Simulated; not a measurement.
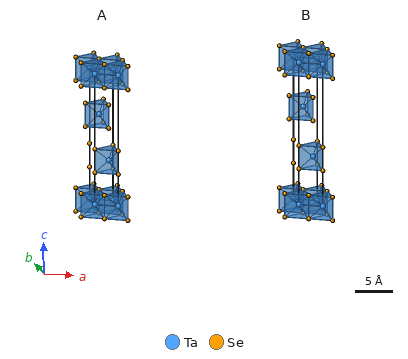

Two geometries of a crystal of TaSe2 (set up in R3m), drawn at one scale. One is the start of a relaxation, the other its converged end. The picture is a polyhedral view of the conventional cell (3 times the calculation's cell), seen slightly off an axis. Lengths and directions refer to the drawn axes.

These are results of Kohn-Sham DFT of a periodic cell, PBEsol with D4, built-in PAW, not measurements. (plane-wave cutoff 420 eV; k-point mesh 9 × 9 × 9; occupations fermi-dirac; smearing width 0.05 eV; no spin polarisation; cell and atoms relaxed; force threshold 0.01 eV/Å; at most 40 steps)

Q: Which one is relaxed?

A: Structure A is the relaxed one. The run lets cell and atoms move. The largest moves relative to the cell, 0.14 Å, are those of Se atoms. Ta stays in place. The drawn cell changes as follows: a = b 3.472 → 3.396 Å (−2.2 %), c 20.218 → 18.616 Å (−7.9 %); the volume changes by −11.9 %. Some distances before and after: Ta–Ta 3.472 → 3.396 Å, Se–Ta 2.605 → 2.574 Å. The space group stays R3m (No. 160). The energy falls by 0.100 eV per cell of the calculation in 6 accepted moves (7 points after the start). Largest force component: 0.17 eV/Å at the start, under 0.0001 eV/Å at the end. The pressure goes from −4.37 to −0.01 GPa. The SCF was repeated once at an unchanged geometry on a basis and grid sized afresh for the cell, which shifted the energy by 1.0 meV per cell of the calculation at most.

Cost: a run of the PBEsol+D4 cell relaxation behind this (3 atoms in its input) took 91 s of wall time on one thread of Intel Xeon at 2.3 GHz, with a peak memory of 0.51 GiB. Launch command: `dft run input.yaml --threads 1 --pin off --max-ram 3584MiB --backend cpu --events-out ev --progress --plain --runs-dir out`. The host was shared, so the time is rough. The program was a development build.
